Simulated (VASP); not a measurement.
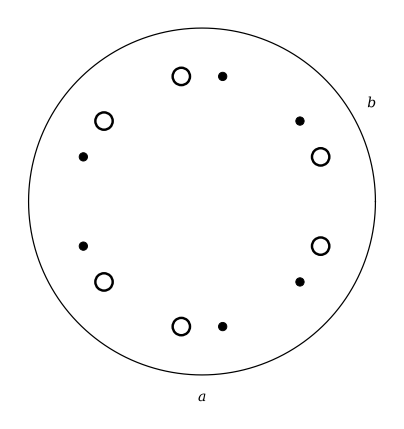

Stereographic projection: filled dots lie in the upper hemisphere, open rings in the lower. The c axis points at the viewer. The poles are all faces of one general form. Computed from the symmetry operations of a computed or model structure of composition C.

> Name the crystal class.

-3m (D3d), order 12, trigonal system: one threefold axis, three twofold axes, three mirror planes, an inversion centre.

> Which physical properties does it allow?

It is centrosymmetric, so neither piezoelectric nor pyroelectric; it is not chiral.

Cost: the PBE single point behind this (4 atoms in its input) took 77 s on one MPI rank of Intel Xeon Platinum 8488C (Sapphire Rapids). Command: `mpirun -np 1 vasp_std > vasp.out`. The host was shared with other jobs, which can slow a run.
